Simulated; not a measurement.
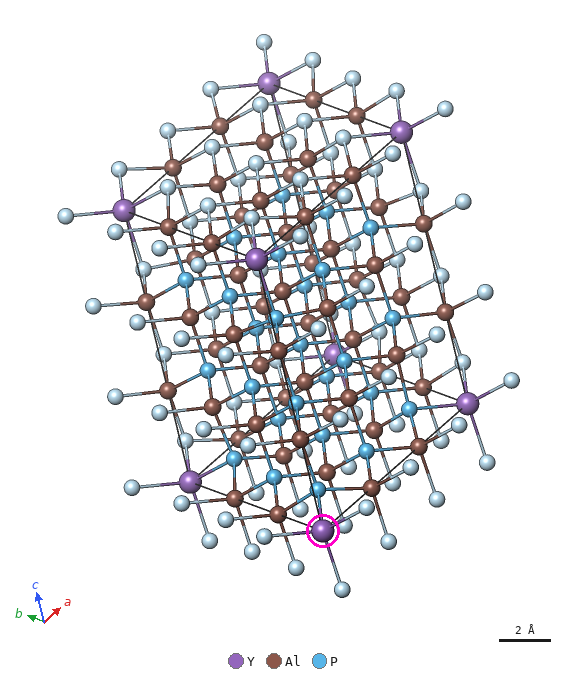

An orthographic ball-and-stick view of the structure, slightly off an axis. One simulation cell is framed, with atoms on its boundary repeated. Neighbours across the faces are drawn wherever a bond reaches them, in fainter colours.

The composition is YAl₂₆P₂₇.

> What does the coordination shell of Al look like?

Each Al has four P in a tetrahedral arrangement at about 2.3 Å.

> What element is marked by the ring, and how is it coordinated?

It is the only yttrium atom in the cell, bonded to four P in a tetrahedral arrangement at about 2.6 Å.

> Is the bonded network molecular, chain-like, layered or three-dimensional?

The bonds build a three-dimensional framework.

> How many bonds does each kind of atom form?

Numbers of bonded neighbours, as drawn: P 4.

Its origin is a structure listed in the Materials Project, repeated into a supercell with a point defect put in. The atoms were relaxed in a fixed cell with the program, DFT, PBE, plane-wave PAW, scalar-relativistic.

The run behind this (54 atoms in its input) took 3.6 min (wall time) on one thread of Arm Neoverse V1. Launch command: `dft run input.yaml --threads 1 --pin off --max-ram 3072MiB --backend cpu --events-out ev --progress --plain --runs-dir out`. The host was shared, and the program was a development build.
